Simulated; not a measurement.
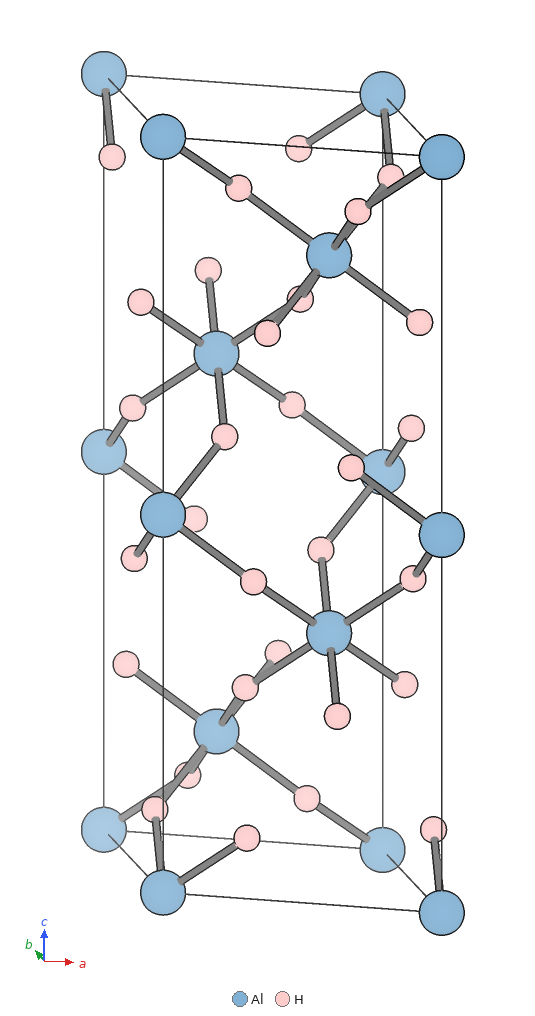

The figure gives a ball-and-stick picture of the atoms, viewed slightly off an axis. The outline marks the conventional unit cell.

AlH₃, space group R-3c (No. 167), a = 4.49 Å, b = 4.49 Å, c = 11.84 Å, α = 90.00°, β = 90.00°, γ = 120.00°.

Theory: DFT PBE, scalar-relativistic, plane waves, PAW. Numerical settings: 420 eV cutoff, k-points about 0.29 Å⁻¹ apart, Gaussian smearing of 0.02 eV, no spin polarisation.

> Predict the gap.

A semiconductor at this level, with a gap of 2.15 eV on the k-mesh (the true edges may lie between mesh points, so the gap can be somewhat smaller).

The model was built from a structure listed in the Materials Project. The final geometry of a relaxation with DFT PBE, scalar-relativistic, plane waves, PAW is shown.

Time and hardware: the PBE cell relaxation behind this (8 atoms in its input) needed 12 s (wall time) on one thread of Arm Neoverse V2, with a peak memory of 0.33 GiB. The host was shared with other jobs. The program was a development build.
